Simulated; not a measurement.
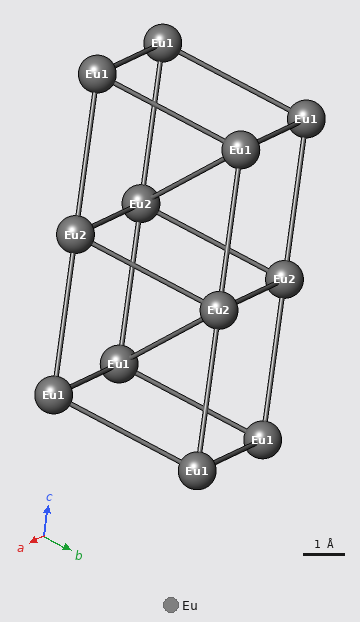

*The input geometry (ball-and-stick view of the cell of the calculation, seen slightly off an axis; atoms are numbered from 1 in the order of the input).*

**Eu: single-point calculation**

- system: Eu (Im-3m, 2 atoms in the cell)
- method: DFT, r2SCAN, plane waves, PAW, spin-polarised

The structure derives from an entry of the Crystallography Open Database. Figures and captions count atoms from 1; the log counts them from 0 in places.

### Input
```yaml
crystal:
  lattice:
    - [-2.30956565, 2.30956565, 2.30956565]
    - [2.30956565, -2.30956565, 2.30956565]
    - [4.6191313, 4.6191313, -4.6191313]
  atoms:
    - { symbol: Eu, position: [0.0, 0.0, 0.0], spin: 7.3 }
    - { symbol: Eu, position: [0.0, 0.0, 0.5], spin: 7.3 }
kpoints:
  mp_grid: { grid: [6, 6, 3], shift: [0, 0, 0] }
magnetization:
  spin_polarized: true
scf:
  occupations: { method: fermi_dirac }
  convergence: { dr2_threshold: 1.0e-05 }
hamiltonian:
  pseudopotentials: { kind: paw }
  xc: r2scan
basis:
  ecutwfc: 500
output:
  forces: true
  stress: true
  eigenvalues: true
  write_density: true
  write_potential: true
  elf: true
  volumetric_format: npy
accuracy: high
```

Run on 1 thread of an x86-64 CPU, shared host.

Command:
```bash
dft run input.yaml --threads 1 --pin off --max-ram 2560MiB --backend cpu --events-out ev --progress --plain --runs-dir out
```

### Output
```
Warning: where an SCF of this run starts from atoms to list the orders of its open shells, Eu (sites 0, 1, from 0) starts with 6.32 μB on its 4f shell and 0.68 μB on its 5d shell, in the place of the 7.30 μB that the deck gives it: its open shells can hold no more by Hund's first rule. To start from spheres of the given moment, type scf.initial_density.shell_occupations: []
Warning: scf.convergence.dr2_threshold = 1e-5 eV is looser than this run's default, which is 1e-7 eV or tighter. The error in the forces grows as the threshold's square root, so leave the key out unless less accurate forces are enough
Warning: output.stress: scf.convergence.dr2_threshold = 1e-5 eV is looser than the 2e-10 eV advised for a printed stress (1e-10 eV for each atom of the cell: 2). What an SCF threshold leaves in a stress goes as its square root, and in the free energy as the threshold itself, and one threshold admits the most on a small cell: of the crystals measured, under no hybrid functional and no lock of the moments, on runs that ended without the residual-converged pass, on stresses that held no estimate of that error, the worst erred by over 100 MPa in a component at 1e-7 eV an atom and by under 5 at 1e-10. Set scf.convergence.dr2_threshold to 2e-10 eV or tighter. The threshold is an SCF's pass mark: one that does not reach it within its budget of iterations ends unconverged, or closes short of it on a stop that the run arms, and scf.convergence.dr2_threshold's page says what that costs each kind of run
Engine: dft, x86_64-unknown-linux-gnu
Pseudopotentials: kind: paw
Pseudopotential: Eu, paw, valence charge 17, recommended cutoff 500 eV (meta_gga), Eu.paw
Functional definition: r2SCAN
  parameter k0 = 0.174
  parameter k1 = 0.065
  parameter a1 = 4.9479
  exchange = r2scan_x(k0 = k0, k1 = k1, a1 = a1)
  correlation = r2scan_c
Crystal: 2 atoms, lattice volume = 98.556 Å³
Basis set: ecut = 500 eV, 2501 PW (Γ), exchange–correlation on 180×180×360 points (125 copies of the dense FFT grid, shifted against one another)
Bands: 30, of which v1, the nominal top of the filled ones, is band 17 counted from 1 (16 counted from 0)
Symmetry: 16 space group operations
Space group: Im-3m (ITA 229), of the structure as read, at distance tolerance 4.6e-5 Å
Magnetic group: BNS 229.140 (UNI 1642), of the structure as read, at distance tolerance 4.6e-5 Å
k-points: 26 of 108
Non-local potential: Eu, projectors of the file, l = 0: 3, l = 1: 2, l = 2: 2, l = 3: 3
PAW form: soft (Blöchl's): semilocal exchange-correlation on the pseudo side does not see the compensation charge
PAW frozen core: Eu, regenerated for the run's functional (the file was generated under x = pbe(κ = 0.804, μ = 0.2195149727645171), c = pbe(β = 0.06672455060314922))
PAW one-centre angular grid: Eu, 2702 points (default); XC on 160 Gauss nodes
Initial density: superposition of atomic densities (chi_scale 0.1, normalization cell)
Starting moments: Σ|m| = 14.6 μB on 2 of 2 sites
Initial wavefunctions: pseudopotential atomic-orbital guess
Functional: x = r2scan, c = r2scan; τ floored in thin density (d = 2e-4 eV/Å³)
iter 1 solved again at ethr=2.98e-3 eV; its pass at ethr=3.10e-3 eV (dr2=1.01e0 eV) is discarded
SCF iter   1: F=—  HF=-17557.998768 eV  |F-HF|=—  |Δ(HF+E_count)|=         —  Δρ=5.24e-2 (↑5.24e-2 ↓1.98e-2)  dr2=1.01e0  dr2_τ=4.39e-3  dr2_m=1.13e0  M=14.692 μB ∫|m|=14.692 μB  β_m=1.00  ethr=2.98e-3  ⟨swp⟩=2.6  Hψ=8074  notcnv=0
Mixer restart at iter 1: flushing history
preconditioner: auto → Kerker (q_TF=auto, 2.285 Å⁻¹)  [metal: Δε(μ)=0.032 eV  Ē_g=4.494 eV  σ=0.100 eV  W_gap=0.08  n_scr=22 (ndim 8)  ℏωp=15.9 eV  f_vac=0.000  D(μ)=8.16/eV (n_scr^D=102)]
spin=Collinear: Kerker preconditioning applied to the charge; magnetization (m = ρ↑ − ρ↓) channel mixes plain (no charge-response kernel on spin).
SCF iter   2: F=—  HF=-17558.672916 eV  |F-HF|=—  |Δ(HF+E_count)|=   6.74e-1  Δρ=1.02e-2 (↑1.02e-2 ↓9.78e-3)  dr2=2.93e-1  dr2_τ=1.92e-2  dr2_m=6.04e-3  M=14.953 μB ∫|m|=14.953 μB  β_m=1.00  ethr=2.96e-3  ⟨swp⟩=3.3  Hψ=3860  notcnv=0  defer=51  κ⁻¹=1.0e0(r=1)
SCF iter   3: F=—  HF=-17559.212622 eV  |F-HF|=—  |Δ(HF+E_count)|=   5.40e-1  Δρ=7.27e-3 (↑7.27e-3 ↓6.74e-3)  dr2=1.52e-1  dr2_τ=2.30e-3  dr2_m=1.27e-3  M=15.200 μB ∫|m|=15.200 μB  β_m=1.00  ethr=8.61e-4  ⟨swp⟩=3.4  Hψ=3630  notcnv=0  defer=45  κ⁻¹=2.8e-2(r=2)
SCF iter   4: F=—  HF=-17559.883916 eV  |F-HF|=—  |Δ(HF+E_count)|=   6.71e-1  Δρ=6.67e-3 (↑6.67e-3 ↓2.84e-3)  dr2=8.39e-2  dr2_τ=5.27e-4  dr2_m=4.71e-3  M=15.576 μB ∫|m|=15.576 μB  β_m=1.00  ethr=4.49e-4  ⟨swp⟩=4.1  Hψ=3954  notcnv=0  defer=48  κ⁻¹=5.0e-3(r=3)
SCF iter   5: F=—  HF=-17560.156867 eV  |F-HF|=—  |Δ(HF+E_count)|=   2.73e-1  Δρ=5.74e-3 (↑5.74e-3 ↓2.28e-3)  dr2=7.35e-2  dr2_τ=2.68e-4  dr2_m=4.48e-3  M=15.754 μB ∫|m|=15.754 μB  β_m=1.00  ethr=2.47e-4  ⟨swp⟩=3.6  Hψ=3700  notcnv=0  defer=50  κ⁻¹=3.5e-4(r=4)
SCF iter   6: F=—  HF=-17560.077354 eV  |F-HF|=—  |Δ(HF+E_count)|=   7.95e-2  Δρ=6.53e-3 (↑6.53e-3 ↓2.45e-3)  dr2=8.34e-2  dr2_τ=2.82e-4  dr2_m=6.73e-3  M=15.762 μB ∫|m|=15.762 μB  β_m=1.00  ethr=2.16e-4  ⟨swp⟩=1.8  Hψ=2266  notcnv=0  defer=51  κ⁻¹=9.3e-5(r=5)
SCF iter   7: F=—  HF=-17560.338215 eV  |F-HF|=—  |Δ(HF+E_count)|=   2.61e-1  Δρ=8.24e-4 (↑8.24e-4 ↓5.72e-4)  dr2=1.45e-3  dr2_τ=6.47e-5  dr2_m=1.81e-4  M=15.378 μB ∫|m|=15.378 μB  β_m=1.00  ethr=2.16e-4  ⟨swp⟩=4.2  Hψ=4761  notcnv=0  defer=65  κ⁻¹=2.3e-5(r=6)
SCF iter   8: F=—  HF=-17560.339785 eV  |F-HF|=—  |Δ(HF+E_count)|=   1.57e-3  Δρ=6.08e-4 (↑6.08e-4 ↓4.86e-4)  dr2=2.28e-4  dr2_τ=1.08e-5  dr2_m=1.29e-4  M=15.337 μB ∫|m|=15.337 μB  β_m=1.00  ethr=4.27e-6  ⟨swp⟩=2.2  Hψ=3116  notcnv=0  defer=73  κ⁻¹=2.2e-5(r=7)
SCF iter   9: F=—  HF=-17560.342486 eV  |F-HF|=—  |Δ(HF+E_count)|=   2.70e-3  Δρ=5.25e-4 (↑5.25e-4 ↓2.99e-4)  dr2=2.18e-4  dr2_τ=4.58e-6  dr2_m=5.50e-5  M=15.374 μB ∫|m|=15.374 μB  β_m=1.00  ethr=6.71e-7  ⟨swp⟩=2.1  Hψ=2554  notcnv=0  defer=73  κ⁻¹=9.3e-6(r=8)
SCF iter  10: F=—  HF=-17560.343435 eV  |F-HF|=—  |Δ(HF+E_count)|=   9.50e-4  Δρ=1.55e-4 (↑1.55e-4 ↓1.07e-4)  dr2=2.86e-5  dr2_τ=8.90e-7  dr2_m=5.40e-6  M=15.432 μB ∫|m|=15.432 μB  β_m=1.00  ethr=6.40e-7  ⟨swp⟩=2.4  Hψ=3050  notcnv=0  defer=73  κ⁻¹=1.3e-4(r=8)
SCF iter  11: F=—  HF=-17560.344177 eV  |F-HF|=—  |Δ(HF+E_count)|=   7.41e-4  Δρ=1.28e-4 (↑1.28e-4 ↓4.14e-5)  dr2=1.55e-5  dr2_τ=6.86e-8  dr2_m=4.49e-6  M=15.447 μB ∫|m|=15.447 μB  β_m=1.00  ethr=8.40e-8  ⟨swp⟩=2.8  Hψ=3480  notcnv=0  defer=74  κ⁻¹=4.3e-5(r=8)
SCF iter  12: F=—  HF=-17560.344176 eV  |F-HF|=—  |Δ(HF+E_count)|=   6.87e-7  Δρ=3.59e-5 (↑3.59e-5 ↓2.98e-5)  dr2=1.27e-6  dr2_τ=3.30e-8  dr2_m=5.37e-7  M=15.445 μB ∫|m|=15.445 μB  β_m=1.00  ethr=4.57e-8  ⟨swp⟩=2.0  Hψ=2303  notcnv=0  defer=74  κ⁻¹=3.4e-6(r=8)
SCF iter  13: F=—  HF=-17560.344185 eV  |F-HF|=—  |Δ(HF+E_count)|=   9.17e-6  Δρ=2.68e-5 (↑2.68e-5 ↓1.27e-5)  dr2=6.52e-7  dr2_τ=9.34e-9  dr2_m=6.84e-8  M=15.437 μB ∫|m|=15.437 μB  β_m=1.00  ethr=3.73e-9  ⟨swp⟩=2.8  Hψ=2704  notcnv=0  defer=75  κ⁻¹=5.6e-7(r=8)
SCF iter  14: F=—  HF=-17560.344189 eV  |F-HF|=—  |Δ(HF+E_count)|=   4.16e-6  Δρ=1.13e-4 (↑1.13e-4 ↓1.14e-5)  dr2=1.11e-5  dr2_τ=5.27e-9  dr2_m=2.73e-6  M=15.436 μB ∫|m|=15.436 μB  β_m=1.00  ethr=1.92e-9  ⟨swp⟩=2.0  Hψ=2516  notcnv=0  defer=76  κ⁻¹=1.8e-7(r=8)
SCF iter  15: F=-17560.344188 eV  HF=-17560.344189 eV  |F-HF|=4.01e-7  |Δ(HF+E_count)|=   7.82e-7  Δρ=2.18e-5 (↑2.18e-5 ↓3.20e-6)  dr2=4.34e-7  dr2_τ=3.13e-10  dr2_m=1.13e-7  M=15.437 μB ∫|m|=15.437 μB  ethr=1.92e-9  ⟨swp⟩=11.2  Hψ=12114  notcnv=0
SCF 1 converged in 15 iterations: F = -17560.344188 eV  dr2 = 4.34e-7
  greatest PAW one-centre occupation: 0.998 electrons in one spin orbital (limit 2), on the Eu atom at site 1 (counted from 0), in its partial waves of l = 0
```

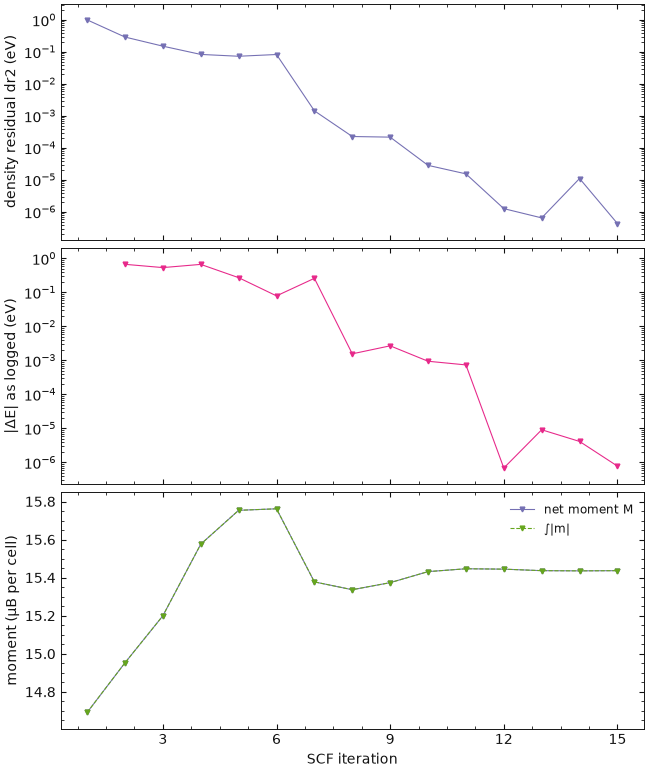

*Convergence of the self-consistent field: density residual dr2, size of the energy change and magnetic moment against the SCF iteration.*

The residual comes down, with one marked jump up, by a factor of about 15, at step 14. The net moment goes from 14.7 to 15.4 μB per cell.

```
this state was not tested for a lower state beside it, because the mixer in use, unlike msr1, does not test its closes by its own steps (another_mixer; see scf.mixing.algorithm and scf.lower_state_search)
SCF converged after 15 iterations
Magnetization: 15.4373 μB (24.7187 up, 9.2813 down)
Absolute magnetization: 15.4373 μB (∫|ρ↑−ρ↓|, with the PAW one-centre terms)
Spin contamination: 0.0154 ħ² per cell (⟨S²⟩ above its minimum at these occupations)
Per-site moments (μB) at R_I (Å): [(7.263217937347057, 1.6501175828015338), (7.263217937347057, 1.6501175828015338)]
Free energy (F): -17560.344188 eV
Harris-Foulkes:  -17560.344189 eV  (|F-HF|=4.01e-7)
Internal energy: -17560.217023 eV  (E = F + TS)
E sigma→0 (E₀):  -17560.280605 eV
Entropy (-TS):   -0.127166 eV (-63.583 meV/atom)
Fermi energy:    7.503174 eV
--- Per-component energies (eV) ---
  E_band       = -162.792318
  E_kinetic    = 694.022785
  E_local      = -4604.170306  (includes V_loc(G=0)·N_el)
  E_nonlocal   = 954.782107
  E_hartree    = 1829.371280
  E_xc         = -336.178721
  E_vxc        = -443.367056  (∫ρ·V_xc dr)
  E_paw        = -12819.923998  (= ΣΔE_a)
  E_vpaw       = -449.147444  (= ΣTr[D̂ρ^β])
  E_aug_tail   = 0.000000  (compensation charges beyond the density's cutoff)
  E_vtau       = 26.289269  (kinetic-family band-sum trace: ∫τ·v_τ [+ j·A + Jᵃ·Aᵃ] dr)
  E_ewald      = -3278.681656
  E_core_change = 0.561487  (= ΣΔE_core)
  E_smearing   = -0.127166  (= −TS)
  E_closure    = 0.000000  (closes the sum)
  Σ components = -17560.344188   (vs F -17560.344188, Δ=0.00e0)
--- Forces (eV/Å), atoms counted from 1 ---
  atom   1  Eu     0.00000000     0.00000000     0.00000000
  atom   2  Eu     0.00000000     0.00000000    -0.00000000
  max |Σ_I F_I| component: 2.58e-29 eV/Å
--- Stress (GPa, compression-positive) ---
       -1.296787       0.000008       0.000000
        0.000008      -1.296787       0.000000
        0.000000       0.000000      -1.296782
  P = ⅓ Tr σ = -1.2968 GPa (-12.968 kbar)
--- Band table (eV; the first three rows and the last of 52) ---
  k-point 0 ↑: bands = ["-35.6618", "-35.6439", "-13.9705", "-13.7883", "-13.7026", "-13.7013", "-13.7013", "-13.7013", "2.9684", "5.8281", "6.7996", "6.8160", "6.8320", "6.8389", "6.8389", "6.8389", "6.9150", "6.9218", "6.9218", "6.9218", "6.9330", "6.9385", "6.9481", "6.9491", "7.6645", "8.1714", "9.4998", "9.4998", "9.4998", "10.8036"]
  k-point 1 ↑: bands = ["-35.6573", "-35.6484", "-13.9052", "-13.7707", "-13.7667", "-13.7232", "-13.7023", "-13.7016", "3.5242", "4.8954", "6.8293", "6.8309", "6.8388", "6.8432", "6.8506", "6.8576", "6.8846", "6.9008", "6.9013", "6.9098", "6.9137", "6.9246", "6.9318", "6.9319", "8.0799", "8.4584", "9.1055", "9.1145", "10.0671", "10.5672"]
  k-point 2 ↑: bands = ["-35.6573", "-35.6439", "-13.9364", "-13.8035", "-13.7707", "-13.7232", "-13.7231", "-13.7016", "3.5242", "5.9197", "6.8131", "6.8234", "6.8388", "6.8431", "6.8432", "6.8576", "6.9002", "6.9008", "6.9013", "6.9137", "6.9148", "6.9318", "6.9355", "6.9495", "7.6170", "8.1393", "9.1055", "9.1145", "10.0671", "10.5672"]
  k-point 25 ↓: bands = ["-31.8479", "-31.8381", "-11.2283", "-11.1763", "-11.1167", "-11.0888", "-11.0492", "-10.9629", "7.6335", "8.0811", "8.1081", "8.7032", "9.8269", "10.8120", "10.8263", "11.1953", "12.4558", "12.7922", "12.9907", "13.0435", "13.3161", "13.3406", "13.3920", "13.3993", "13.4078", "13.4260", "13.4273", "13.4654", "13.5302", "13.5535"]
```

### File rho_z.tsv
```
# z_ang	rho[e/angstrom^3]	rho_spin[e/angstrom^3]
# format = dft-planar-average/11
# lattice	-2.309565650	2.309565650	2.309565650
# lattice	2.309565650	-2.309565650	2.309565650
# lattice	4.619131300	4.619131300	-4.619131300
# sites	2
# site	63	0.000000000	0.000000000	0.000000000
# site	63	2.309565650	2.309565650	-2.309565650
0.000000	9.897308e-1	6.259703e-1
0.111119	9.635802e-1	5.962711e-1
0.222238	8.905041e-1	5.158693e-1
0.333357	7.843781e-1	4.067657e-1
0.444476	6.623133e-1	2.945677e-1
0.555595	5.395279e-1	1.988883e-1
0.666714	4.266346e-1	1.285902e-1
0.777833	3.294776e-1	8.285186e-2
0.888952	2.502567e-1	5.562331e-2
1.000071	1.887457e-1	4.010289e-2
1.111190	1.431750e-1	3.120547e-2
1.222309	1.108848e-1	2.594960e-2
1.333428	8.890388e-2	2.279907e-2
1.444547	7.444232e-2	2.093893e-2
1.555666	6.520327e-2	1.986960e-2
1.666785	5.947896e-2	1.926103e-2
1.777904	5.610009e-2	1.891165e-2
1.889023	5.433361e-2	1.872264e-2
2.000143	5.378573e-2	1.866135e-2
2.111262	5.433361e-2	1.872264e-2
2.222381	5.610009e-2	1.891165e-2
2.333500	5.947896e-2	1.926103e-2
2.444619	6.520327e-2	1.986960e-2
2.555738	7.444232e-2	2.093893e-2
2.666857	8.890388e-2	2.279907e-2
2.777976	1.108848e-1	2.594960e-2
2.889095	1.431750e-1	3.120547e-2
3.000214	1.887457e-1	4.010289e-2
3.111333	2.502567e-1	5.562331e-2
3.222452	3.294776e-1	8.285186e-2
3.333571	4.266346e-1	1.285902e-1
3.444690	5.395279e-1	1.988883e-1
3.555809	6.623133e-1	2.945677e-1
3.666928	7.843781e-1	4.067657e-1
3.778047	8.905041e-1	5.158693e-1
3.889166	9.635802e-1	5.962711e-1
4.000285	9.897308e-1	6.259703e-1
4.111404	9.635802e-1	5.962711e-1
4.222523	8.905041e-1	5.158693e-1
4.333642	7.843781e-1	4.067657e-1
4.444761	6.623133e-1	2.945677e-1
4.555880	5.395279e-1	1.988883e-1
4.666999	4.266346e-1	1.285902e-1
4.778118	3.294776e-1	8.285186e-2
4.889237	2.502567e-1	5.562331e-2
5.000356	1.887457e-1	4.010289e-2
5.111475	1.431750e-1	3.120547e-2
5.222594	1.108848e-1	2.594960e-2
5.333713	8.890388e-2	2.279907e-2
5.444832	7.444232e-2	2.093893e-2
5.555951	6.520327e-2	1.986960e-2
5.667070	5.947896e-2	1.926103e-2
5.778190	5.610009e-2	1.891165e-2
5.889309	5.433361e-2	1.872264e-2
6.000428	5.378573e-2	1.866135e-2
6.111547	5.433361e-2	1.872264e-2
6.222666	5.610009e-2	1.891165e-2
6.333785	5.947896e-2	1.926103e-2
6.444904	6.520327e-2	1.986960e-2
6.556023	7.444232e-2	2.093893e-2
6.667142	8.890388e-2	2.279907e-2
6.778261	1.108848e-1	2.594960e-2
6.889380	1.431750e-1	3.120547e-2
7.000499	1.887457e-1	4.010289e-2
7.111618	2.502567e-1	5.562331e-2
7.222737	3.294776e-1	8.285186e-2
7.333856	4.266346e-1	1.285902e-1
7.444975	5.395279e-1	1.988883e-1
7.556094	6.623133e-1	2.945677e-1
7.667213	7.843781e-1	4.067657e-1
7.778332	8.905041e-1	5.158693e-1
7.889451	9.635802e-1	5.962711e-1
```

### Key numbers

| quantity | value |
| --- | --- |
| outcome | converged |
| space group (tolerance 0.01 Å) | Im-3m (229) |
| electrons treated | 34 |
| free energy | −17560.3442 eV |
| Fermi energy | 7.503 eV |
| net moment of the cell | 15.44 μB |
| integrated absolute moment | 15.44 μB |
| pressure | −1.30 GPa |
| largest force (length of the vector) | under 0.001 eV/Å |
| wall time | 24 s |
| peak memory | 1.3 GiB |

### Notes

Settings noted for this run: scf.convergence.dr2_threshold set to 1e-05; accuracy set to high. These settings are looser than, or depart from, a standard set-up, so the numbers are not reference values for this system. Warnings of the run: the SCF threshold is loose for the printed forces; no lower state was ruled out; the SCF threshold is looser than advised for the printed stress.
